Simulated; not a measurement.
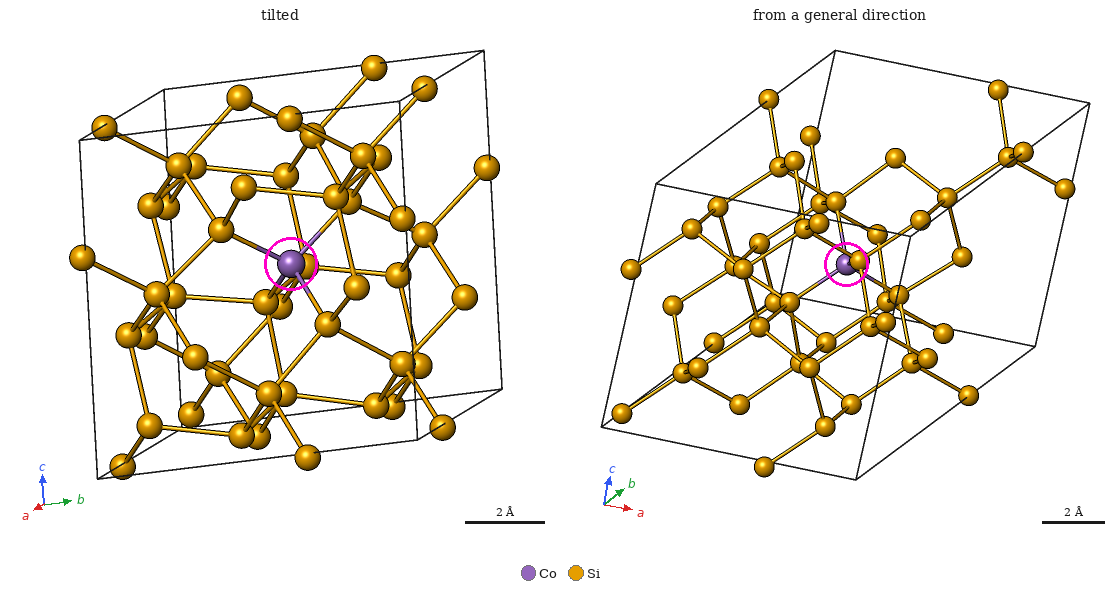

Crystal structure, ball-and-stick style, seen slightly off an axis and from a general direction. The outline marks the supercell. The host is Si, in a cell of 36 sites, and the cell carries a charge of -1. A ring marks the defect's site.

Question: What imperfection does the supercell contain?

Answer: Cobalt on a silicon site (a substitutional impurity). It is bonded to four Si in a tetrahedral arrangement at about 2.2 Å.

Run with DFT PBE, scalar-relativistic, plane waves, PAW and these settings: a kinetic-energy cutoff of 420 eV, 2×2×2 k-mesh, Gaussian smearing of 0.02 eV, collinear spins.

Question: Does the defect leave unpaired spin?

Answer: No net moment.

The atoms were relaxed in the host's cell with DFT PBE, scalar-relativistic, plane waves, PAW.

Run time: the PBE relaxation behind this (36 atoms in its input) needed 33 s (wall time) on 4 threads of Intel Xeon 6975P-C (Granite Rapids), with a peak memory of 2.1 GiB. The machine was shared, and the program was a development build.
